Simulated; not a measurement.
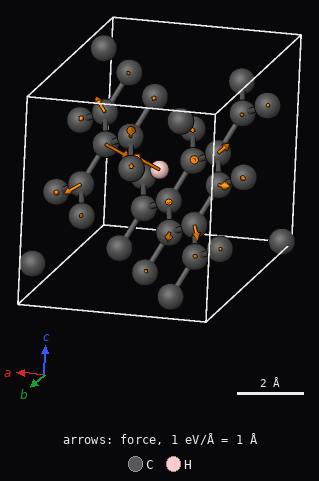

Starting geometry of a defect cell of composition HC32 with the computed forces as orange arrows. The picture is a ball-and-stick view of the cell of the calculation (origin shifted), seen from a free direction.

Case: H interstitial, charge +0, atoms relaxed.

Method: DFT PBE+D3(BJ), scalar-relativistic, plane waves, PAW.

Input
```yaml
crystal:
  lattice:
    - [5.6709571555, 0.0, -3.4026574436]
    - [-2.867743478, -4.9298468454, -3.3594911955]
    - [-2.867743478, 4.9298468454, -3.3594911955]
  atoms:
    - { symbol: C, position: [0.4166287368, 0.0416286019, 0.5416286019] }
    - { symbol: C, position: [0.6666287368, 0.7916286019, 0.5416286019] }
    - { symbol: C, position: [0.9166287368, 0.5416286019, 0.5416286019] }
    - { symbol: C, position: [0.4166287368, 0.2916286019, 0.2916286019] }
    - { symbol: C, position: [0.1666287368, 0.2916286019, 0.5416286019] }
    - { symbol: C, position: [0.6666287368, 0.0416286019, 0.2916286019] }
    - { symbol: C, position: [0.9166287368, 0.7916286019, 0.2916286019] }
    - { symbol: C, position: [0.4166287368, 0.5416286019, 0.0416286019] }
    - { symbol: C, position: [0.1666287368, 0.5416286019, 0.2916286019] }
    - { symbol: C, position: [0.6666287368, 0.2916286019, 0.0416286019] }
    - { symbol: C, position: [0.9166287368, 0.0416286019, 0.0416286019] }
    - { symbol: C, position: [0.4166287368, 0.7916286019, 0.7916286019] }
    - { symbol: C, position: [0.1666287368, 0.7916286019, 0.0416286019] }
    - { symbol: C, position: [0.6666287368, 0.5416286019, 0.7916286019] }
    - { symbol: C, position: [0.9166287368, 0.2916286019, 0.7916286019] }
    - { symbol: C, position: [0.1666287368, 0.0416286019, 0.7916286019] }
    - { symbol: C, position: [0.5833712632, 0.9583713981, 0.4583713981] }
    - { symbol: C, position: [0.8333712632, 0.7083713981, 0.4583713981] }
    - { symbol: C, position: [0.0833712632, 0.4583713981, 0.4583713981] }
    - { symbol: C, position: [0.5833712632, 0.2083713981, 0.2083713981] }
    - { symbol: C, position: [0.3333712632, 0.2083713981, 0.4583713981] }
    - { symbol: C, position: [0.8333712632, 0.9583713981, 0.2083713981] }
    - { symbol: C, position: [0.0833712632, 0.7083713981, 0.2083713981] }
    - { symbol: C, position: [0.5833712632, 0.4583713981, 0.9583713981] }
    - { symbol: C, position: [0.3333712632, 0.4583713981, 0.2083713981] }
    - { symbol: C, position: [0.8333712632, 0.2083713981, 0.9583713981] }
    - { symbol: C, position: [0.0833712632, 0.9583713981, 0.9583713981] }
    - { symbol: C, position: [0.5833712632, 0.7083713981, 0.7083713981] }
    - { symbol: C, position: [0.3333712632, 0.7083713981, 0.9583713981] }
    - { symbol: C, position: [0.8333712632, 0.4583713981, 0.7083713981] }
    - { symbol: C, position: [0.0833712632, 0.2083713981, 0.7083713981] }
    - { symbol: C, position: [0.3333712632, 0.9583713981, 0.7083713981] }
    - { symbol: H, position: [0.8703385687, 0.7781262977, 0.7853292075], spin: 1.0 }
basis:
  ecutwfc: 420
  xc_grid: 2
kpoints:
  mp_grid: { grid: [2, 2, 2], shift: [0.5, 0.5, 0.5] }
hamiltonian:
  xc: pbe
  dispersion: d3bj
scf:
  occupations: { method: gaussian, width: 0.02 }
output:
  forces: true
  stress: false
  eigenvalues: true
  populations: true
  write_density: true
  write_potential: true
  elf: true
  volumetric_format: npy
magnetization:
  spin_polarized: true
relax:
  adjacent_minimum: "off"
  f_tol: 0.02
  max_steps: 60
```

Run as
```bash
dft run input.yaml --threads 4 --pin off --max-ram 8192MiB --backend cpu --events-out ev --progress --plain --runs-dir out
```

**What follows when this structure is relaxed?**

It isn't relaxed: the largest force vector, on H33, is 1.08 eV/Å. The final displacements follow the starting forces only in part (cosine between the two patterns 0.65). H33 moves most: 0.50 Å along [2 1 1]. By element the largest moves are H 0.50 Å, C 0.33 Å. The cell stays as it was. Near-neighbour distances that change, for instance: C27–H33 1.922 → 1.119 Å, C11–C27 1.423 → 1.487 Å, C11–C22 1.423 → 1.404 Å, C12–C29 1.423 → 1.433 Å. New near contacts form: C27–H33 (1.92 → 1.12 Å). Among the angles between lasting bonds that change: C11–C27–C13 120.0° → 116.1°. After 6 accepted moves (8 points after the start) the energy has fallen by 1.437 eV per cell of the calculation. The largest force component goes from 1.1 to 0.012 eV/Å. The line search rejected the trial step at point 5 of the run, counted from 0. 1 step only repeated the SCF at the same geometry. The run took 69 s on 4 threads of Intel(R) Xeon(R) CPU @ 2.60GHz (Ice Lake) (shared host), peak memory 0.93 GiB.

Limits of the set-up: the periodic images lie only 6.6 Å apart, so the values are limited by the cell's size.
